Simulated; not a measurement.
System: HfO₂, space group P4_2/mnm (No. 136).

Starting cell:
```cif
data_structure
_symmetry_space_group_name_H-M 'P 1'
_symmetry_Int_Tables_number 1
_cell_length_a 4.8804
_cell_length_b 4.8804
_cell_length_c 3.2377
_cell_angle_alpha 90.000
_cell_angle_beta 90.000
_cell_angle_gamma 90.000
_cell_volume 77.12
loop_
_atom_site_label
_atom_site_type_symbol
_atom_site_fract_x
_atom_site_fract_y
_atom_site_fract_z
_atom_site_occupancy
Hf1 Hf 0.00000 0.00000 0.00000 1
Hf2 Hf 0.50000 0.50000 0.50000 1
O1 O 0.19482 0.80518 0.50000 1
O2 O 0.30518 0.30518 0.00000 1
O3 O 0.69482 0.69482 0.00000 1
O4 O 0.80518 0.19482 0.50000 1
```

Computed with an electronic-structure code: third-order Birch-Murnaghan fit to density functional energies at scaled volumes of the given relaxed cell, shape and atoms relaxed at each volume (as far as symmetry leaves them free); energies count from the fitted minimum; plane waves with PAW datasets, Γ-centred k mesh. Level: PBE, no spin polarisation.

wave cutoff 420 eV; k mesh 6×6×8; occupations Gaussian; smearing width 0.02 eV.

What does the calculation give for the energy above the minimum against volume? The volume takes the values 11.310, 11.696, 12.081, 12.467, 12.853, 13.238, 13.624, 14.138 Å³/atom.

A third-order Birch–Murnaghan fit gives V0 = 12.86 Å³/atom, B0 = 202 GPa and B′ = 4.5. The energy above the minimum is 148.1 meV/atom at volume 11.310 Å³/atom and 67.6 meV/atom at 14.138 Å³/atom; the lowest computed point is at volume 12.853 Å³/atom (−0.1 meV/atom), in a single well.

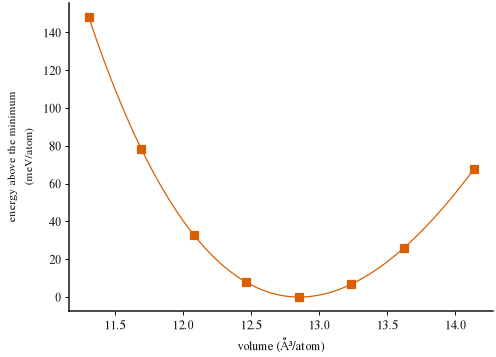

Wall times with 6 atoms in the input, where recorded: PBE fixed-volume relaxation (7 runs), 32 to 39 s each; PBE cell relaxation, 42 s. They ran on one thread of Intel Xeon Platinum 8375C (Ice Lake). Launch command: `dft run input.yaml --threads 1 --pin off --max-ram 2560MiB --backend cpu --events-out ev --progress --plain --runs-dir out`. Each time covers all that its run computed. The hosts were shared with other jobs. The program was a development build.
